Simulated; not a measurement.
**Run report: GdAlCu₄, single-point calculation (part 2 of 2)**

Continued. System: GdAlCu₄ (P-6m2, 18 atoms in the cell). Method: DFT PBEsol, scalar-relativistic, plane waves, PAW, spin-polarised; cutoff 420 eV, 3×3×3 k-mesh, Gaussian smearing of 0.05 eV, collinear spins. The structure derives from a Materials Project entry. It belongs to a series of runs on one base structure; here: the perfect crystal in a cell of 18 atoms.

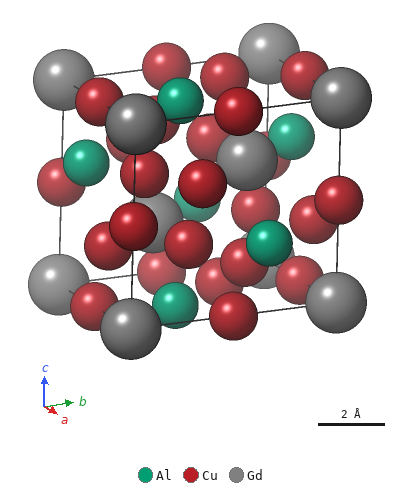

*The structure as given in the input (spheres-only view of the cell of the calculation, seen slightly off an axis). An atom can appear more than once, as a periodic image.*

## Output, continued
```
  k-point 1 ↑: bands = ["-97.9768", "-97.9751", "-97.9740", "-97.9718", "-97.9714", "-97.9700", "-97.9694", "-97.9694", "-97.9694", "-97.9440", "-97.9433", "-97.9430", "-55.5459", "-55.5411", "-55.5319", "-55.5318", "-55.5313", "-55.5289", "-55.5273", "-55.5239", "-55.5227", "-55.5217", "-55.5208", "-55.5202", "-55.4978", "-55.4957", "-55.4907", "-55.4871", "-55.4796", "-55.4733", "-55.4563", "-55.4560", "-55.4553", "-55.4547", "-55.4544", "-55.4539", "-55.4496", "-55.4480", "-55.4423", "-55.4421",
      "-55.4405", "-55.4393", "-55.4353", "-55.4353", "-55.4342", "-55.4307", "-55.4295", "-55.4263", "-30.3045", "-30.3027", "-30.2998", "-7.8178", "-7.8115", "-7.8104", "-7.8055", "-7.8034", "-7.7953", "-7.7744", "-7.6972", "-7.6556", "5.8596", "6.9640", "8.2886", "8.7171", "8.8335", "9.2983", "9.5759", "9.7847", "9.8592", "9.9638", "9.9801", "10.0122", "10.0860", "10.0877", "10.1059", "10.1167", "10.1234", "10.1259", "10.1335", "10.1358",
      "10.1367", "10.1382", "10.1389", "10.1413", "10.1437", "10.1503", "10.1569", "10.1658", "10.2001", "10.2018", "10.2821", "10.2877", "10.3077", "10.4139", "10.4644", "10.5127", "10.5578", "10.5789", "10.5965", "10.6705", "10.7112", "10.7841", "10.7919", "10.7952", "10.8336", "10.8882", "10.9450", "11.0083", "11.0644", "11.1122", "11.1343", "11.1531", "11.2063", "11.2236", "11.2252", "11.3075", "11.3634", "11.4110", "11.4481", "11.4801",
      "11.5477", "11.5564", "11.5657", "11.5919", "11.6020", "11.6121", "11.7006", "11.7242", "11.8500", "11.9100", "11.9124", "11.9681", "12.0094", "12.0100", "12.0203", "12.0769", "12.0955", "12.1224", "12.1419", "12.2159", "12.2895", "12.3478", "12.3934", "12.4002", "12.4296", "12.5544", "12.5861", "12.6312", "12.8741", "12.9225", "13.5346", "13.6403", "13.8105", "14.0093", "14.5070", "14.5794", "14.7252", "14.8866", "15.0152", "15.5101",
      "15.6151", "15.6574", "16.0260", "16.1310", "16.2408", "16.6631", "17.5923", "17.6421", "17.8264", "17.9925", "18.4339", "19.3022", "19.4108", "19.6026", "19.9546", "20.0469", "20.3983", "20.5652", "20.7584", "21.0672", "21.4359", "21.7457", "22.1125", "22.1407", "22.2038", "22.2953", "22.3898", "22.4303", "22.5096"]
  k-point 2 ↑: bands = ["-97.9765", "-97.9749", "-97.9745", "-97.9719", "-97.9713", "-97.9700", "-97.9694", "-97.9694", "-97.9694", "-97.9440", "-97.9434", "-97.9430", "-55.5458", "-55.5431", "-55.5342", "-55.5315", "-55.5302", "-55.5290", "-55.5246", "-55.5242", "-55.5240", "-55.5238", "-55.5208", "-55.5167", "-55.4982", "-55.4953", "-55.4887", "-55.4842", "-55.4821", "-55.4744", "-55.4578", "-55.4558", "-55.4543", "-55.4540", "-55.4540", "-55.4537", "-55.4495", "-55.4488", "-55.4433", "-55.4417",
      "-55.4405", "-55.4393", "-55.4356", "-55.4348", "-55.4344", "-55.4306", "-55.4299", "-55.4266", "-30.3041", "-30.3029", "-30.2998", "-7.8292", "-7.8092", "-7.8070", "-7.8057", "-7.7992", "-7.7963", "-7.7751", "-7.6987", "-7.6549", "6.2181", "7.0260", "8.0354", "8.0986", "8.7756", "9.2766", "9.5481", "9.7341", "9.9293", "9.9551", "9.9823", "10.0193", "10.0556", "10.0857", "10.1020", "10.1158", "10.1183", "10.1254", "10.1261", "10.1332",
      "10.1342", "10.1393", "10.1394", "10.1470", "10.1532", "10.1576", "10.1696", "10.1782", "10.1794", "10.2605", "10.2882", "10.3301", "10.4028", "10.4229", "10.4972", "10.5500", "10.5638", "10.6410", "10.6986", "10.7619", "10.7913", "10.8164", "10.8590", "10.8786", "10.9215", "10.9437", "10.9595", "11.0124", "11.0352", "11.0689", "11.1406", "11.1592", "11.2096", "11.2678", "11.3530", "11.3705", "11.3856", "11.4053", "11.4076", "11.4320",
      "11.4638", "11.4992", "11.5576", "11.5909", "11.5976", "11.6399", "11.6682", "11.7226", "11.8460", "11.8682", "11.9256", "11.9423", "11.9758", "12.0185", "12.0386", "12.0850", "12.1134", "12.1299", "12.1702", "12.1939", "12.2637", "12.3178", "12.3523", "12.3609", "12.4316", "12.4848", "12.5617", "12.5934", "12.8966", "12.9630", "13.1570", "13.6281", "13.6368", "14.2681", "14.3478", "14.4607", "14.5510", "14.8547", "14.9596", "15.2213",
      "15.7090", "15.7665", "16.2246", "16.2425", "16.7514", "17.5029", "17.5506", "17.6722", "17.9927", "18.4493", "18.6129", "18.9995", "19.3377", "19.3563", "19.7908", "20.0732", "20.2973", "20.4431", "20.7690", "20.8825", "20.8961", "21.2278", "21.4867", "21.4972", "21.9247", "21.9749", "22.4364", "22.6032", "22.6217"]
  k-point 5 ↓: bands = ["-97.9567", "-97.9559", "-97.9552", "-97.9527", "-97.9522", "-97.9508", "-97.9502", "-97.9502", "-97.9502", "-97.9084", "-97.9080", "-97.9077", "-55.5247", "-55.5246", "-55.5210", "-55.5142", "-55.5125", "-55.5113", "-55.5105", "-55.5083", "-55.5083", "-55.5058", "-55.5022", "-55.4996", "-55.4790", "-55.4769", "-55.4662", "-55.4612", "-55.4608", "-55.4581", "-55.4284", "-55.4281", "-55.4276", "-55.4261", "-55.4251", "-55.4248", "-55.4245", "-55.4239", "-55.4204", "-55.4178",
      "-55.4175", "-55.4167", "-55.4085", "-55.4082", "-55.4038", "-55.3988", "-55.3959", "-55.3953", "-27.2223", "-27.2202", "-27.2169", "-5.5917", "-5.5915", "-5.5700", "-5.5613", "-5.5513", "-5.5422", "-5.5207", "-5.4144", "-5.3605", "6.7886", "7.4295", "7.6690", "8.4585", "8.4940", "8.6053", "9.6956", "10.0437", "10.1539", "10.3073", "10.3598", "10.4012", "10.4113", "10.5321", "10.5730", "10.6252", "10.6690", "10.7001", "10.7634", "10.8197",
      "10.8432", "10.8508", "10.8890", "10.9402", "10.9534", "10.9571", "11.0187", "11.0674", "11.1047", "11.1620", "11.1690", "11.2497", "11.3043", "11.3131", "11.3527", "11.4164", "11.5078", "11.5204", "11.5238", "11.5260", "11.5516", "11.6219", "11.6345", "11.6570", "11.7062", "11.7937", "11.7951", "11.8332", "11.8865", "11.9212", "12.0455", "12.0469", "12.0553", "12.0915", "12.1053", "12.1381", "12.1616", "12.1713", "12.2061", "12.2142",
      "12.3108", "12.3212", "12.3841", "12.4427", "12.4673", "12.6724", "12.8162", "12.9181", "13.2821", "13.4542", "13.5766", "13.8295", "14.5014", "14.5361", "14.5884", "14.8336", "14.8993", "15.0068", "15.1867", "15.2218", "15.2323", "15.2355", "15.2705", "15.2989", "15.3000", "15.3058", "15.3188", "15.3245", "15.3316", "15.3341", "15.3439", "15.3610", "15.3702", "15.3730", "15.3834", "15.3951", "15.4435", "15.4805", "15.5913", "15.8010",
      "16.3061", "16.3863", "16.5552", "16.6169", "17.7051", "18.2327", "18.2451", "18.5547", "18.8713", "19.1218", "19.1602", "19.6712", "19.7463", "19.7541", "19.9456", "20.0858", "20.1822", "21.0897", "21.1678", "21.2267", "21.5020", "21.7718", "21.8026", "22.2747", "22.2931", "22.4840", "22.7198", "22.7806", "23.0217"]
--- Löwdin populations: 18 sites ---
  site symbol       q [e]    m [muB]
     0     Al      3.8802     0.0386
     1     Al      3.8802     0.0386
     2     Al      3.8802     0.0386
     3     Cu     18.5835     0.0183
     4     Cu     18.5835     0.0183
     5     Cu     18.5835     0.0183
     6     Cu     18.5824     0.0094
     7     Cu     18.5824     0.0094
     8     Cu     18.5824     0.0094
     9     Cu     18.5824     0.0094
    10     Cu     18.5824     0.0094
    11     Cu     18.5824     0.0094
    12     Cu     18.5824     0.0094
    13     Cu     18.5824     0.0094
    14     Cu     18.5824     0.0094
    15     Gd     18.1407     7.3298
    16     Gd     18.1407     7.3298
    17     Gd     18.1407     7.3298
  spilling = 0.006684 (of n_electrons = 291.000000)
--- Occupation matrices: 3 shells (Löwdin-built; ε = 2.00e-2, provisional) ---
  Gd15 f_4F: site group D3h (-6m2); on the run's cell D3 (32)
  Gd15 f_4F up     Tr n = 6.9942  λ = 0.998 0.999 0.999 0.999 0.999 0.999 0.999  [7× z3 0.14 E''(0.29)/E(0.57)]
  Gd15 f_4F dn     Tr n = 0.1194  λ = 0.013 0.013 0.013 0.014 0.017 0.017 0.033  [7× z3 0.14 E''(0.29)/E(0.57)]
  Gd16 f_4F: site group D3h (-6m2); on the run's cell D3 (32)
  Gd16 f_4F up     Tr n = 6.9942  λ = 0.998 0.999 0.999 0.999 0.999 0.999 0.999  [7× z3 0.14 E''(0.29)/E(0.57)]
  Gd16 f_4F dn     Tr n = 0.1194  λ = 0.013 0.013 0.013 0.014 0.017 0.017 0.033  [7× z3 0.14 E''(0.29)/E(0.57)]
  Gd17 f_4F: site group D3h (-6m2); on the run's cell D3 (32)
  Gd17 f_4F up     Tr n = 6.9942  λ = 0.998 0.999 0.999 0.999 0.999 0.999 0.999  [7× z3 0.14 E''(0.29)/E(0.57)]
  Gd17 f_4F dn     Tr n = 0.1194  λ = 0.013 0.013 0.013 0.014 0.017 0.017 0.033  [7× z3 0.14 E''(0.29)/E(0.57)]
  Tr n, λ and their labels are of the run-group-symmetrised matrices; stabiliser: 18 of 36 elements of G0×{1,Θ} (closed), max defect 6.1e-15 at τ = 4.2e-3
```

## File populations.tsv
```
# site	symbol	l	j	q_up	q_dn
# orbitals = lowdin
# n_electrons = 291.000000
# spilling = 0.006684
# projection_atom_Gd: [Kr 4d10] 4f7 5s2 5p6 5d1 6s2
0	Al	0_3S	-	0.571329	0.573791
0	Al	1_3P	-	1.388096	1.346991
1	Al	0_3S	-	0.571329	0.573791
1	Al	1_3P	-	1.388096	1.346991
2	Al	0_3S	-	0.571329	0.573791
2	Al	1_3P	-	1.388096	1.346991
3	Cu	0_3S	-	0.996009	0.995926
3	Cu	0_4S	-	0.445610	0.445304
3	Cu	1_3P	-	2.998780	2.998654
3	Cu	2_3D	-	4.860478	4.842718
4	Cu	0_3S	-	0.996009	0.995926
4	Cu	0_4S	-	0.445610	0.445304
4	Cu	1_3P	-	2.998780	2.998654
4	Cu	2_3D	-	4.860478	4.842718
5	Cu	0_3S	-	0.996009	0.995926
5	Cu	0_4S	-	0.445610	0.445304
5	Cu	1_3P	-	2.998780	2.998654
5	Cu	2_3D	-	4.860478	4.842718
6	Cu	0_3S	-	0.995712	0.995633
6	Cu	0_4S	-	0.432311	0.433490
6	Cu	1_3P	-	2.998834	2.998633
6	Cu	2_3D	-	4.869055	4.858732
7	Cu	0_3S	-	0.995712	0.995633
7	Cu	0_4S	-	0.432311	0.433490
7	Cu	1_3P	-	2.998834	2.998633
7	Cu	2_3D	-	4.869055	4.858732
8	Cu	0_3S	-	0.995712	0.995633
8	Cu	0_4S	-	0.432311	0.433490
8	Cu	1_3P	-	2.998834	2.998633
8	Cu	2_3D	-	4.869055	4.858732
9	Cu	0_3S	-	0.995712	0.995633
9	Cu	0_4S	-	0.432311	0.433490
9	Cu	1_3P	-	2.998834	2.998633
9	Cu	2_3D	-	4.869055	4.858732
10	Cu	0_3S	-	0.995712	0.995633
10	Cu	0_4S	-	0.432311	0.433490
10	Cu	1_3P	-	2.998834	2.998633
10	Cu	2_3D	-	4.869055	4.858732
11	Cu	0_3S	-	0.995712	0.995633
11	Cu	0_4S	-	0.432311	0.433490
11	Cu	1_3P	-	2.998834	2.998633
11	Cu	2_3D	-	4.869055	4.858732
12	Cu	0_3S	-	0.995712	0.995633
12	Cu	0_4S	-	0.432311	0.433490
12	Cu	1_3P	-	2.998834	2.998633
12	Cu	2_3D	-	4.869055	4.858732
13	Cu	0_3S	-	0.995712	0.995633
13	Cu	0_4S	-	0.432311	0.433490
13	Cu	1_3P	-	2.998834	2.998633
13	Cu	2_3D	-	4.869055	4.858732
14	Cu	0_3S	-	0.995712	0.995633
14	Cu	0_4S	-	0.432311	0.433490
14	Cu	1_3P	-	2.998834	2.998633
14	Cu	2_3D	-	4.869055	4.858732
15	Gd	0_5S	-	0.977335	0.979850
15	Gd	0_6S	-	0.355545	0.299296
15	Gd	1_5P	-	2.989557	2.981734
15	Gd	2_5D	-	1.418626	1.025195
15	Gd	3_4F	-	6.994191	0.119395
16	Gd	0_5S	-	0.977335	0.979850
16	Gd	0_6S	-	0.355545	0.299296
16	Gd	1_5P	-	2.989557	2.981734
16	Gd	2_5D	-	1.418626	1.025195
16	Gd	3_4F	-	6.994191	0.119395
17	Gd	0_5S	-	0.977335	0.979850
17	Gd	0_6S	-	0.355545	0.299296
17	Gd	1_5P	-	2.989557	2.981734
17	Gd	2_5D	-	1.418626	1.025195
17	Gd	3_4F	-	6.994191	0.119395
```

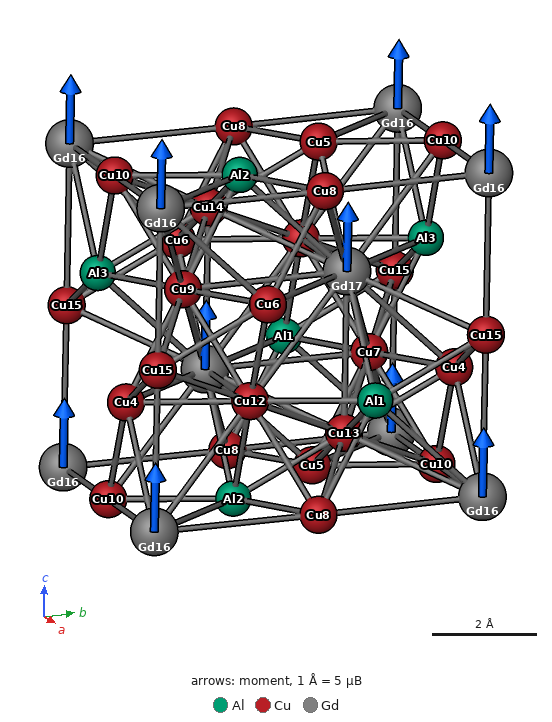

*Magnetic moments of the sites as blue arrows (ball-and-stick view of the cell of the calculation, seen slightly off an axis; atoms are numbered from 1 in the order of the input); small moments hardly show. The run is collinear, so the axis drawn is arbitrary.*

Site moments: all 3 Gd atoms (7.02 μB). They are counted near the atoms and needn't add up to the moment of the cell.

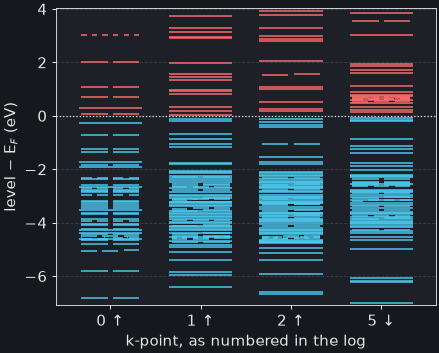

*Kohn–Sham levels near the Fermi level (dotted) at the few k-points that the log prints; levels within 0.02 eV of each other stand side by side.*

The system is metallic on the full mesh.

This output came from the following input.

## The input
```yaml
crystal:
  lattice:
    - [-5.1077154995, -2.9e-09, -4.0004286441]
    - [2.5538577473, 4.4234113793, -4.0004286441]
    - [2.5538577522, -4.4234113764, -4.0004286441]
  atoms:
    - { symbol: Al, position: [1.0, 0.6666666667, 0.3333333333] }
    - { symbol: Al, position: [0.6666666667, 0.3333333333, 0.0] }
    - { symbol: Al, position: [0.3333333333, 0.0, 0.6666666667] }
    - { symbol: Cu, position: [0.6666666667, 0.0, 0.3333333333] }
    - { symbol: Cu, position: [0.3333333333, 0.6666666667, 1.0] }
    - { symbol: Cu, position: [0.0, 0.3333333333, 0.6666666667] }
    - { symbol: Cu, position: [0.3346430118, 0.8333333333, 0.3320236548] }
    - { symbol: Cu, position: [0.0013096785, 0.5, 0.9986903215] }
    - { symbol: Cu, position: [0.6679763452, 0.1666666667, 0.6653569882] }
    - { symbol: Cu, position: [0.5, 0.9986903215, 0.0013096785] }
    - { symbol: Cu, position: [0.1666666667, 0.6653569882, 0.6679763452] }
    - { symbol: Cu, position: [0.8333333333, 0.3320236548, 0.3346430118] }
    - { symbol: Cu, position: [0.6653569882, 0.6679763452, 0.1666666667] }
    - { symbol: Cu, position: [0.3320236548, 0.3346430118, 0.8333333333] }
    - { symbol: Cu, position: [0.9986903215, 0.0013096785, 0.5] }
    - { symbol: Gd, position: [1.0, 0.0, 0.0], spin: 7.71 }
    - { symbol: Gd, position: [0.6666666667, 0.6666666667, 0.6666666667], spin: 7.71 }
    - { symbol: Gd, position: [0.3333333333, 0.3333333333, 0.3333333333], spin: 7.71 }
basis:
  ecutwfc: 420
  xc_grid: 2
kpoints:
  mp_grid: { grid: [3, 3, 3], shift: [0.0, 0.0, 0.0] }
hamiltonian:
  xc: pbesol
scf:
  occupations: { method: gaussian, width: 0.05 }
  lower_state_search: "off"
output:
  forces: true
  stress: true
  eigenvalues: true
  populations: true
  hubbard: { sites: [{ species: Gd, l: f }] }
magnetization:
  spin_polarized: true
```

Run as:
```bash
dft run input.yaml --threads 8 --pin off --max-ram 14336MiB --backend cpu --events-out ev --progress --plain --runs-dir out
```

## Results in brief

```tsv
quantity	value
outcome	converged
space group (tolerance 0.01 Å)	P-6m2 (187)
electrons treated	291
free energy	−108326.9987 eV
Fermi energy	14.685 eV
gap on the k-point mesh	none (metallic)
net moment of the cell	22.42 μB
integrated absolute moment	22.45 μB
pressure	0.07 GPa
largest force (length of the vector)	0.002 eV/Å
hardware	8 threads of Intel Xeon (Granite Rapids), 32 GiB of memory available, shared host
wall time	14 s (CPU time 1.8 min)
peak memory	2.3 GiB
```

## Notes

The electronic state found may not be the lowest one.
